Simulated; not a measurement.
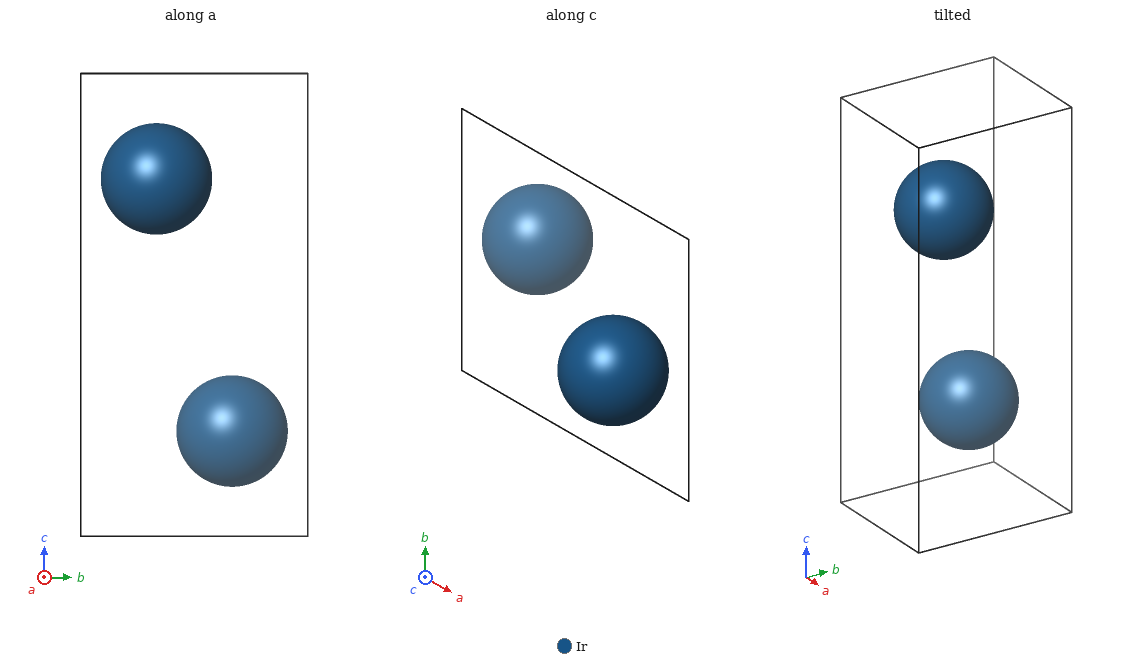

An orthographic ball-and-stick view of the structure, along the a axis, along the c axis and slightly off an axis. The wireframe shows the conventional unit cell.

The bonds drawn are Ir–Ir up to 3.06 Å (cut-off distances).

> How many atoms does the cell contain?

2 (iridium), counting shared atoms by their share.

> Which of the Bravais lattices applies?

Primitive hexagonal lattice; the crystal system is trigonal.

> State the space group and its number.

P-3m1 (No. 164), with Ir on 2d.

The model was built from a structure listed in the Materials Project. The cell was then strained or its atoms displaced on purpose. It was the input of a calculation with the program.

At this level of theory the cell isn't at rest (stretched, at -28 GPa and force components up to 0.6 eV/Å), so its distances can differ from those at equilibrium, the more so the softer the solid.

The PBEsol single point behind this (2 atoms in its input) took 8.6 s on one thread (processor not recorded). Command: `dft run input.yaml --threads 1 --pin off --max-ram 1331MiB --backend cpu --events-out ev --progress --plain --runs-dir out`. The program was a development build.
